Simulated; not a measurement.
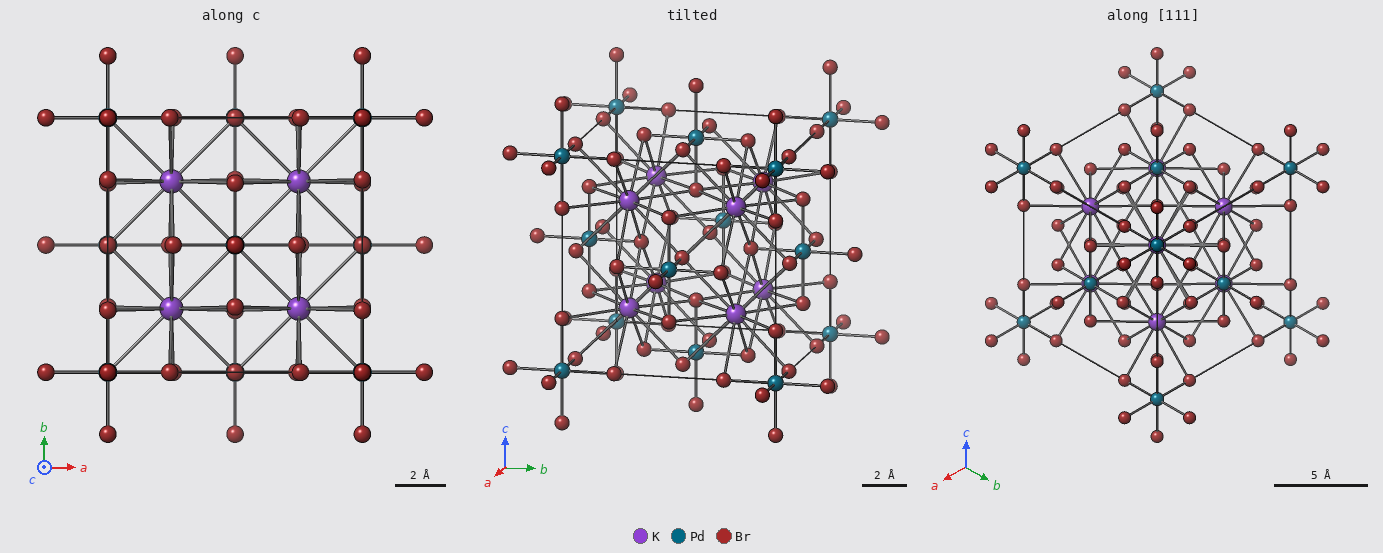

Structure drawing (ball-and-stick), viewed along the c axis, slightly off an axis and along [111]. The conventional unit cell is outlined; an atom on or near a face, edge or corner is repeated at each equivalent position. Some neighbours outside the box are added.

A stick is drawn for Br–K up to 4.20 Å, Br–Pd up to 3.12 Å (cut-off distances).

The composition is K$_{2}$PdBr$_{6}$.

Q: How many neighbours does K have, and of what kind?

A: Each K has twelve Br in a cuboctahedral arrangement at about 3.6 Å.

Q: What is Br bonded to?

A: Each Br has four K and one Pd in a distorted square pyramidal arrangement (about 3.6 Å to K, 2.5 Å to Pd).

Q: How do the bonded atoms link up through the crystal?

A: With all bonds counted the structure is a three-dimensional framework. Leaving out the bonds to K, what remains is separate PdBr6 groups.

Provenance: a structure listed in the Materials Project. Earlier steps of the study may have refined or changed the cell and positions. It went into a calculation with the program.

Time and hardware: the r2SCAN+rVV10 single point behind this (9 atoms in its input) needed 23 s of wall time on 4 threads of AMD EPYC (Zen 3), with a peak memory of 1.7 GiB. The host was shared, and the program was a development build.
